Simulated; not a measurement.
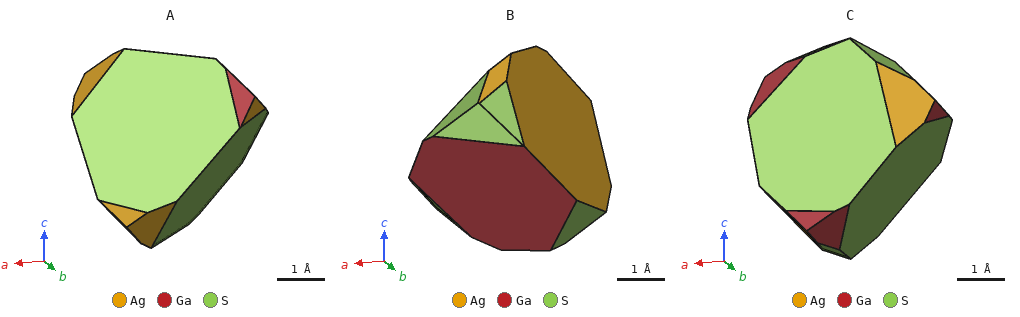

Computed Voronoi cells of the 3 sites of this structure, drawn to one scale and in one orientation; each face has the colour of the neighbour behind it.

GaAgS2, space group I-42d (No. 122), a = 5.773 Å, b = 5.773 Å, c = 10.625 Å, α = 90.00°, β = 90.00°, γ = 90.00°

| site | Wyckoff | x | y | z |
| --- | --- | --- | --- | --- |
| Ag | 4a | 0.0000 | 0.0000 | 0.0000 |
| Ga | 4b | 0.5000 | 0.5000 | 0.0000 |
| S | 8d | 0.7861 | 0.7500 | 0.6250 |

Source: the geometry relaxed with DFT, PAW plane waves, pbe.

Which cell belongs to which site?

A is Ga (8 faces above 1 % of the solid angle, 19.7 Å³, mostly facing S); B is S (10 faces above 1 % of the solid angle, 22.1 Å³, facing Ga 46 %, Ag 42 %, S 12 %); C is Ag (12 faces above 1 % of the solid angle, 24.6 Å³, mostly facing S).

The run behind this (8 atoms in its input) took 82 s of wall time on 2 threads of Arm Neoverse V1. The host was shared, and the program was a development build.
